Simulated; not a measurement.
```
Cr Ga P
1.0
     5.50512    5.50512   -5.50512
    -5.50512   -5.50512   -5.50512
    -5.50512    5.50512    5.50512
Cr Ga P
1 15 16
Direct
  0.25000 0.50000 0.25000
  0.50213 0.25217 0.25000
  0.75000 0.00000 0.25000
  0.75000 0.50000 0.75000
  0.00217 0.50000 0.50213
  0.25000 0.25217 0.50213
  0.49783 0.99996 0.49783
  0.74996 0.74783 0.49783
  0.00217 0.75213 0.25000
  0.50213 0.50000 0.00217
  0.75004 0.24787 0.99787
  0.99787 0.24787 0.75004
  0.25000 0.00000 0.75000
  0.49783 0.74783 0.74996
  0.99787 0.00004 0.99787
  0.25000 0.75213 0.00217
  0.25000 0.50000 0.00768
  0.50104 0.25017 0.00017
  0.74913 0.99913 0.99896
  0.75087 0.50000 0.49983
  0.00768 0.50000 0.25000
  0.25000 0.25768 0.25000
  0.49983 0.00087 0.25000
  0.75087 0.74983 0.25000
  0.00017 0.75104 0.00017
  0.49983 0.50000 0.75087
  0.74913 0.24896 0.74913
  0.00017 0.25017 0.50104
  0.25000 0.00087 0.49983
  0.49232 0.74232 0.49232
  0.99896 0.99913 0.74913
  0.25000 0.74983 0.75087
```

Spin-polarised.

Theory: DFT PBE, scalar-relativistic, plane waves, PAW.

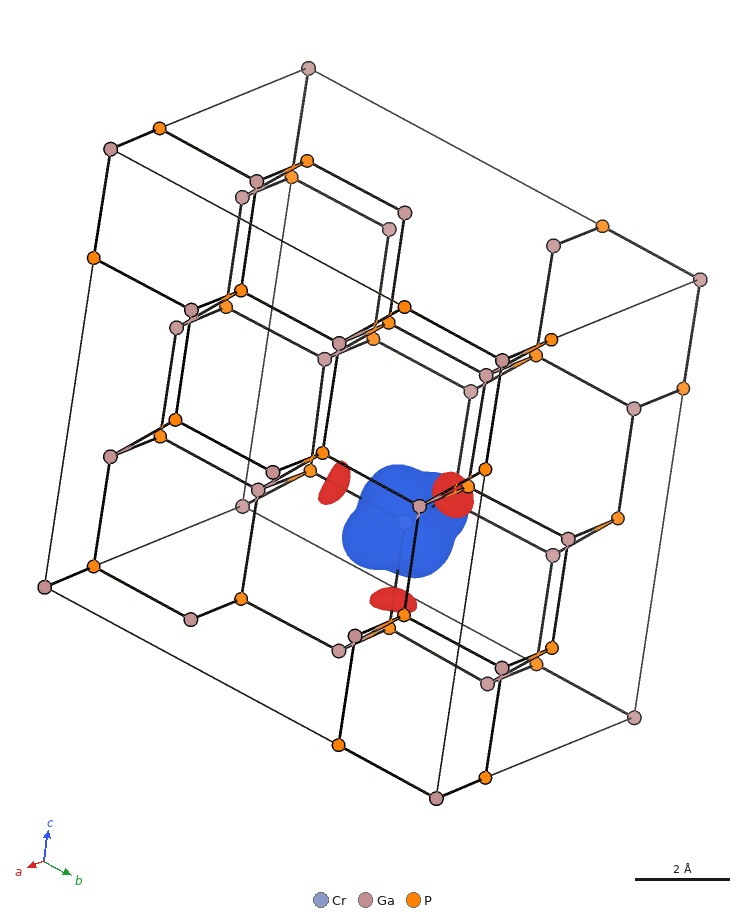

CrGa15P16 (cell charge +1, with a compensating background) (cell with a defect). Isosurfaces of the spin density (up minus down) at +0.03 (blue) and −0.03 e/Å³ (red), seen at an oblique angle. Sticks mark near contacts.

The density is the valence pseudo-density of a PAW calculation; it isn't the true density close to the nuclei.

> Describe the spin distribution.

The largest spin moments sit on Cr: +1.9 μB in one cell of 32 atoms, with smaller moments on other sites: P (up to −0.05 μB): a single local moment. The cell of the calculation (32 atoms) carries 2.0 μB of net spin moment.

Timing: a run of the PBE relaxation behind this (32 atoms in its input) needed 2.3 min (wall time) on 4 threads of Arm Neoverse V1, with a peak memory of 2.4 GiB. Launch command: `dft run input.yaml --threads 4 --pin off --max-ram 6144MiB --backend cpu --events-out ev --progress --plain --runs-dir out`. The host was shared, so the time is rough. The program was a development build.
